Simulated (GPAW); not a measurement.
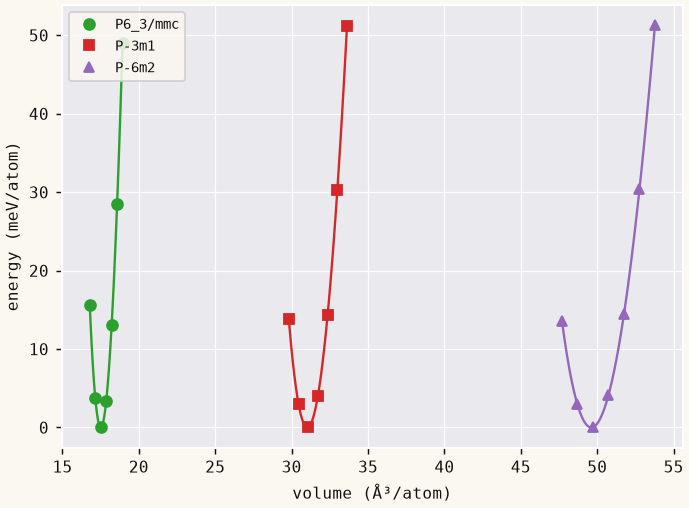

Plotted: energy against volume, with one curve for each structure, for MoS₂. Each energy curve has its own zero, so the curves don't rank the structures.

Computed with GPAW 26.7.0: PAW DFT in plane waves, on a grid or in atomic orbitals, no spin polarisation; energies at scaled volumes of the given cell, shape and fractions fixed, counted from the fit's minimum, third-order Birch-Murnaghan fit. Level: PBEsol.

occupations Fermi–Dirac; smearing width 0.05 eV; potentials PAW data sets made by gpaw setup for the functional; wave cutoff 600 eV.

Settings that differ: P6_3/mmc: k mesh 10×10×3; P-3m1: k mesh 10×10×2; P-6m2: k mesh 10×10×2.

Give the values behind the plot as a table.

P6_3/mmc:
```tsv
volume (Å³/atom)	energy (meV/atom)
16.79	15.55
17.15	3.80
17.51	0.00
17.86	3.32
18.22	13.04
18.58	28.45
18.94	48.98
```

P-3m1:
```tsv
volume (Å³/atom)	energy (meV/atom)
29.82	13.80
30.45	3.02
31.09	0.03
31.72	4.04
32.36	14.34
32.99	30.24
33.62	51.17
```

P-6m2:
```tsv
volume (Å³/atom)	energy (meV/atom)
47.69	13.61
48.71	2.93
49.72	0.04
50.73	4.11
51.75	14.45
52.76	30.37
53.78	51.31
```

Note: the atomic fractions, and in a volume scan the shape, are frozen while scaling, which makes layered, chain and framework solids too stiff.

Timing: 3 timed runs behind this (PBEsol equation of state; inputs of 3 to 6 atoms) needed 2.2 to 6.2 min of wall time each, on 4 MPI ranks of Arm Neoverse V1. The hosts were shared with other jobs.
